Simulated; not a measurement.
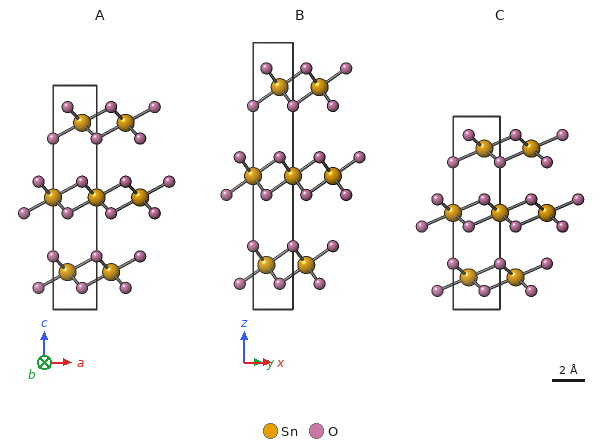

A scan of a crystal of SnO2 (R-3m): the ratio of the cell's length along z to its lengths across, counted as 1 for the reference, is changed at fixed volume (a c/a path), with the atoms kept at their fractional coordinates. x, y and z are the Cartesian axes of the input. Style: ball-and-stick. Shown: the conventional cell (3 times the calculation's cell), repeated 2 × 2 × 1 with one cell outlined, along the b axis. Lengths and directions refer to the drawn axes.

Theory: DFT r2SCAN, scalar-relativistic, plane waves, PAW. Set-up: plane-wave cutoff 500 eV; k-point mesh 12 × 12 × 12; occupations gaussian; smearing width 0.05 eV; no spin polarisation. Energies (free energies at the smearing named) are counted from the cell as listed in its source, which wasn't relaxed.

Q: Rank the frames from lowest to highest energy.

A: Lowest first: A (the relative ratio 1.00, 0.0 meV/atom), C (the relative ratio 0.80, 170.1 meV/atom), B (the relative ratio 1.30, 275.8 meV/atom). Over the whole scan: of the computed points the lowest is at the relative ratio 1.00, 0.0 meV/atom. At the ends of the scan the energy is 170.1 meV/atom (0.80) and 275.8 meV/atom (1.30). The unrelaxed reference is under a pressure of −7.2 GPa. The distortion keeps the space group R-3m. At the relative ratio 1.30 the cell of the drawing goes a 3.234 → 2.963 Å, b 3.234 → 2.963 Å, c 14.402 → 17.155 Å.

Cost: 9 of the runs behind this (r2SCAN single point; inputs of 3 atoms) took 11 to 18 s of wall time each (median 14 s), on one thread of Intel Xeon at 2.7 GHz. Launch command: `dft run input.yaml --threads 1 --pin off --max-ram 2560MiB --backend cpu --events-out ev --progress --plain --runs-dir out`. The hosts were shared, so the times are rough. The program was a development build.
